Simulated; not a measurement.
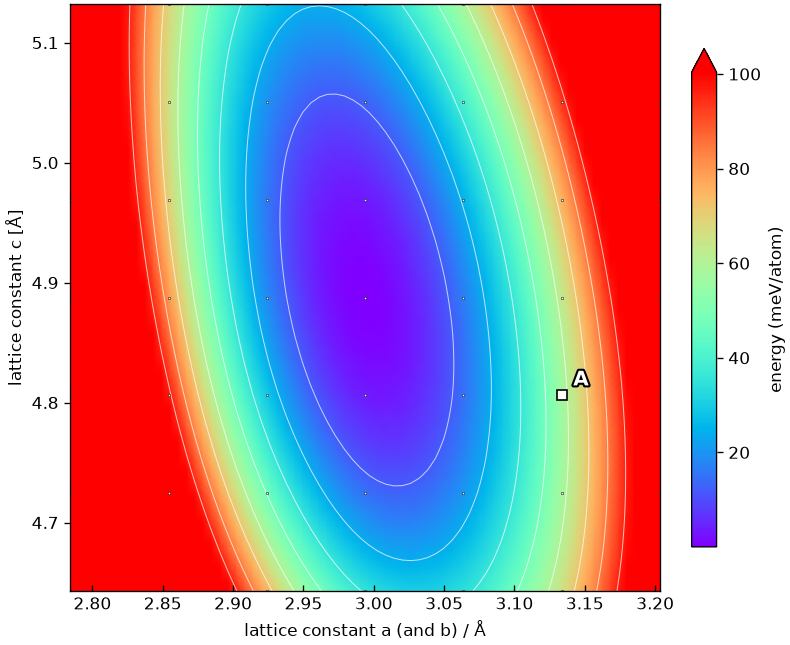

Ti2O (P-3m1, No. 164; 3 atoms in the cell). The energy is mapped over the lattice constants a and c of the conventional cell. The first coordinate is: lattice constant a (and b); the second: lattice constant c. Nothing is relaxed (fractional coordinates fixed). The grid has 7 × 7 points. Points are written as (first, second). All energies are given in meV/atom relative to the lowest grid point. The runs have no spin polarisation; a magnetic state may lie lower. The calculation used DFT PBE+U, scalar-relativistic, plane waves, PAW. Settings: cutoff 520 eV, k-mesh 15×15×8 in the order of the run's cell vectors, gaussian smearing 0.15 eV, U_eff Ti 4 eV, no spin polarisation.

In the figure: a smooth colour map with a few white contour lines, dots at the grid points, one colour for all values above the top of the scale, the point A. Between grid points the surface is interpolated.

Question: Which way does the force act at A, and how strong is it?

Answer: A, at (3.134 Å, 4.806 Å), is not a stationary point. The computed force is 790 meV/atom for each Å towards smaller values of lattice constant a (and b) and 34 meV/atom for each Å towards smaller values of lattice constant c.

PAW datasets: the set soft_1.

The run behind this (3 atoms in its input) took 13 min of wall time on 2 threads of Arm Neoverse N1. Launch command: `dft run input.yaml --threads 2 --pin off --max-ram 4096MiB --backend cpu --events-out ev --progress --plain --runs-dir out`. The host was shared with other jobs. The program was a development build.
